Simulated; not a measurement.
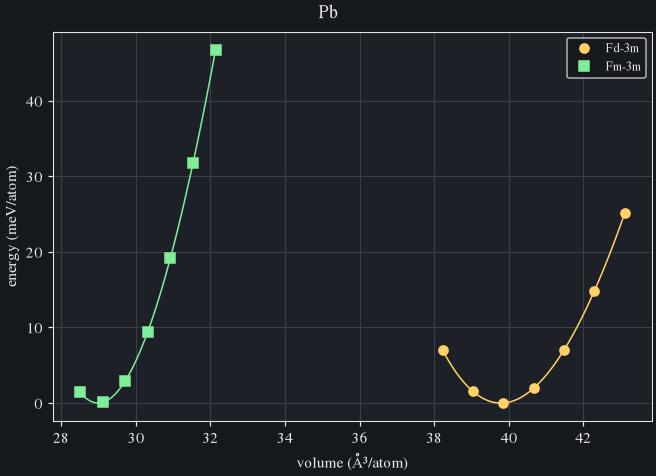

The picture above shows the energy against volume, with one curve for each structure, for Pb. Each energy curve has its own zero, so the curves don't rank the structures.

Computed with an electronic-structure code: plane-wave DFT, no spin polarisation; energies at scaled volumes of the given cell, shape and fractions fixed, counted from the fit's minimum, third-order Birch-Murnaghan fit. Level: LDA.

- occupations: Fermi–Dirac
- smearing width: 0.05 eV
- potentials: built-in PAW
- wave cutoff: 420 eV
- density cutoff: 1680 eV

Settings that differ: Fd-3m: k mesh 7×7×7; Fm-3m: k mesh 9×9×9.

Question: Order the curves by fitted equilibrium volume, smallest first.

Answer: Fm-3m 28.992, Fd-3m 39.790 Å³/atom.

Question: Order the curves by fitted bulk modulus, smallest first.

Answer: Fd-3m 33.9, Fm-3m 54.5 GPa.

Limits of the calculation: spin-orbit coupling left out, heavy elements.

Timing: of two timed runs behind this (LDA equation of state), the shorter took 4.1 s of wall time and the longer 15 s, on 2 threads of Arm Neoverse V1 or Intel Xeon at 2.5 GHz (Skylake/Cascade Lake). The hosts were shared with other jobs. The program was a development build.
